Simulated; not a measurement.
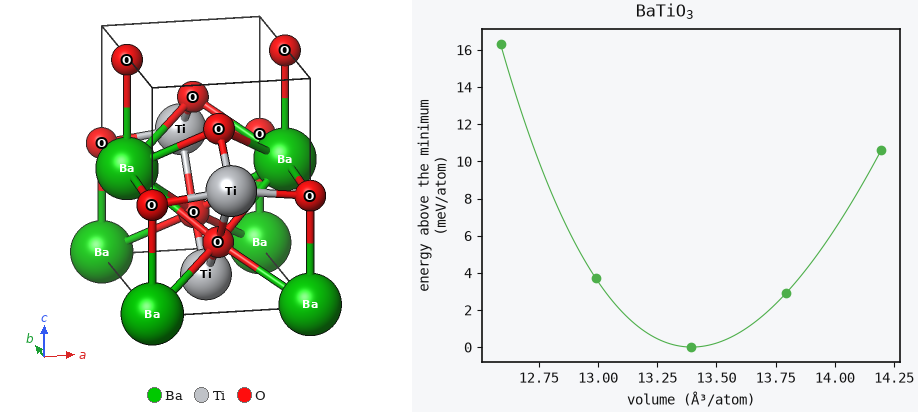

The plot gives the computed energy above the minimum against volume for BaTiO₃, space group Amm2 (No. 38). The conventional cell is drawn beside the plot.

Structure:
```yaml
crystal:
  lattice:
    - [3.97239, 0.00000, 0.00000]
    - [0.00000, 2.89056, 2.91590]
    - [0.00000, -2.89056, 2.91590]
  atoms:
    - { symbol: Ba, position: [0.00000, 0.01160, 0.01160] }
    - { symbol: Ti, position: [0.50000, 0.52781, 0.52781] }
    - { symbol: O, position: [0.00000, 0.48729, 0.48729] }
    - { symbol: O, position: [0.50000, 0.49316, 0.97637] }
    - { symbol: O, position: [0.50000, 0.97637, 0.49316] }
```

How it was computed, with an electronic-structure code: third-order Birch-Murnaghan fit to density functional energies at scaled volumes of the given relaxed cell, shape and atoms relaxed at each volume (as far as symmetry leaves them free); energies count from the fitted minimum; plane waves with PAW datasets, Γ-centred k mesh. Level: PBE, no spin polarisation.

- wave cutoff: 420 eV
- k mesh: 8×8×8
- occupations: Gaussian
- smearing width: 0.02 eV

### Give the fitted equation-of-state parameters.

A third-order Birch–Murnaghan fit gives V0 = 13.40 Å³/atom, B0 = 87 GPa.

Limits of the calculation: pressure derivative unusual.

Wall times with 5 atoms in the input, where recorded: PBE cell relaxation, 48 s on 2 threads of AMD EPYC 9R45 (Zen 5); PBE fixed-volume relaxation (4 runs), 64 to 75 s each on one thread of Intel Xeon 6975P-C (Granite Rapids). The times give a sense of scale, and aren't a controlled comparison. The hosts were shared, so the times are rough. The program was a development build.
